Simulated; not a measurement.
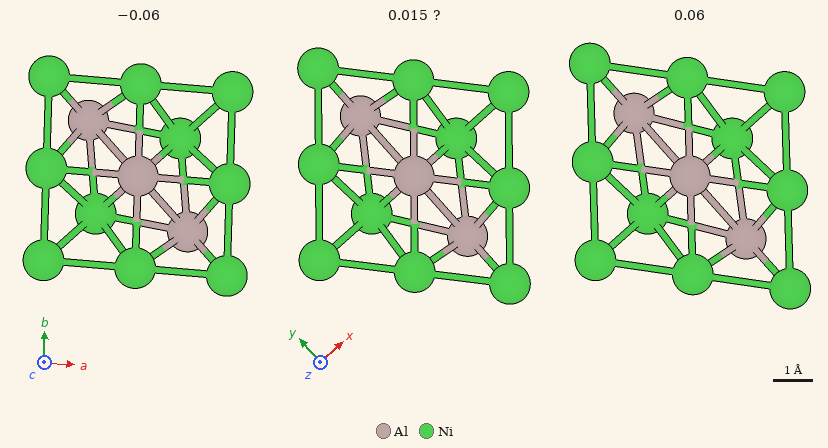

A crystal of Al$_{3}$Ni$_{5}$ (Cmmm): the cell is strained along y alone, with the atoms kept at their fractional coordinates. x, y and z are the Cartesian axes of the input. The picture is a ball-and-stick view of the cell of the calculation, seen along the c axis.

All numbers below come from DFT r2SCAN, scalar-relativistic, plane waves, PAW. Set-up: plane-wave cutoff 500 eV; k-point mesh 8 × 8 × 10; occupations gaussian; smearing width 0.15 eV; no spin polarisation. Energies (free energies at the smearing named) are counted from the relaxed crystal.

| strain | ΔE (meV/atom) |
| --- | --- |
| −0.060 | 38.9 |
| −0.045 | 21.5 |
| −0.030 | 9.4 |
| 0.000 | 0.0 |
| 0.015 | ? |
| 0.045 | 18.2 |
| 0.060 | 31.7 |

One row is withheld. What is its energy?

A straight line between the two neighbours gives 6.1 meV/atom. A cubic through the four nearest rows (−0.030, 0.000, 0.045, 0.060) gives, with Lagrange weights, (−0.1000)(9.4) + (0.7500)(0.0) + (0.6000)(18.2) + (−0.2500)(31.7) = 2.1 meV/atom. The calculation gives 2.1 meV/atom, so the cubic is right to the digits shown and the straight line 4.0 meV/atom too high, as the curve bends upwards here.

The whole profile:

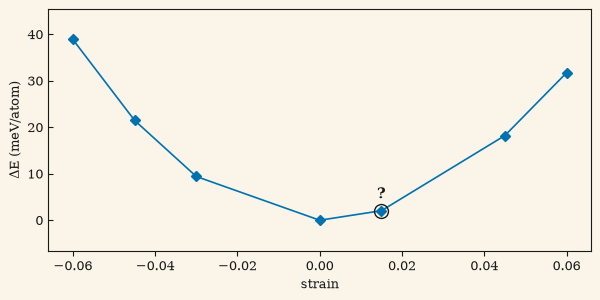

Limits of the set-up: an element that often carries a moment was run without spin polarisation.

Run times: 7 of the runs behind this (r2SCAN single point; inputs of 8 atoms) took 55 to 76 s of wall time each (median 66 s), on 2 threads of Arm Neoverse V2 or Intel Xeon Platinum 8259CL (Skylake/Cascade Lake). Launch command: `dft run input.yaml --threads 2 --pin off --max-ram 5120MiB --backend cpu --events-out ev --progress --plain --runs-dir out`. The hosts were shared, and the program was a development build.
